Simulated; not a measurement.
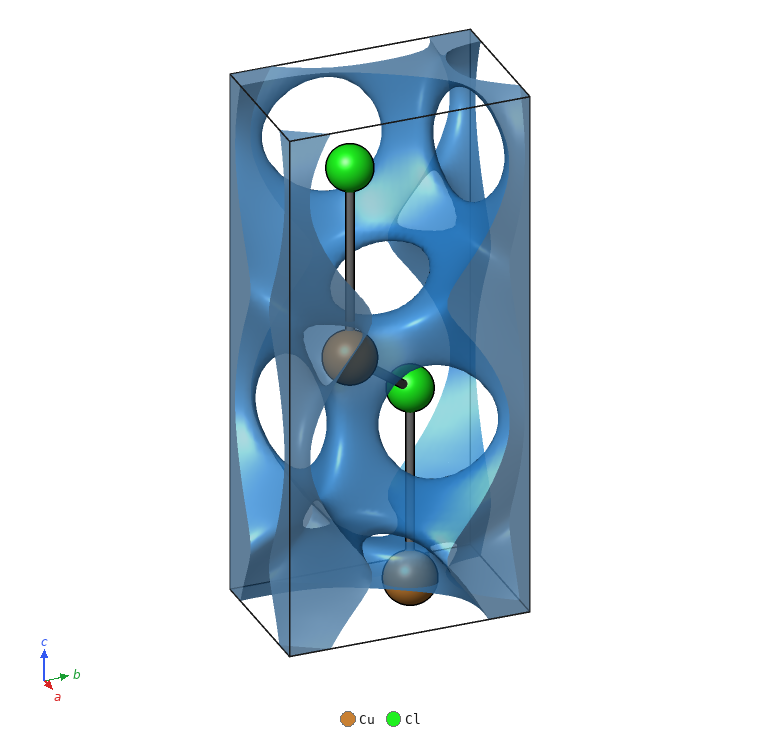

Bond-valence mismatch map for Cu+ in CuCl (P6_3mc, No. 186): the blue surface encloses the points where |V − 1| < 0.5 v.u. (1×1×1 cells, view slightly off an axis). Pale faces close the region where the drawn box cuts it.

At each point the valence sum V of a Cu+ ion is computed from the anions within 5 Å (s = exp((R0 − d)/b), R0 fitted to published crystal structures with b = 0.37 Å; R0: Cu+–Cl 1.824 Å). The other Cu+ ions are ignored. This is an empirical screen for pathways, not an energy calculation.

Source of the atomic positions: coordinates from a relaxation with the program, DFT PBEsol, scalar-relativistic, plane waves, PAW.

```
Cu Cl
1.0
     3.71860    0.00000    0.00000
    -1.85930    3.22040    0.00000
     0.00000    0.00000    6.17889
Cu Cl
2 2
Direct
  0.33333 0.66667 0.00845
  0.66667 0.33333 0.50845
  0.33333 0.66667 0.37655
  0.66667 0.33333 0.87655
```

Question: What pathways for Cu+ does the map suggest at this level (counting the regions that come within 0.6 Å of a Cu site)?

Answer: The regions form a three-dimensional network.

Question: At which mismatch do paths open?

Answer: From a mismatch of about 0.30 v.u. the regions form a three-dimensional network. These are grid estimates, good to about 0.1 v.u.

Question: What is the valence sum at the Cu sites themselves?

Answer: 1.15 v.u., against the formal 1.

Timing: a run of the PBEsol cell relaxation behind this (4 atoms in its input) needed 4.8 s (wall time) on 4 threads of Intel Xeon 6975P-C (Granite Rapids), with a peak memory of 0.49 GiB. Command: `dft run input.yaml --threads 4 --pin off --max-ram 10240MiB --backend cpu --events-out ev --progress --plain --runs-dir out`. The host was shared, and the program was a development build.
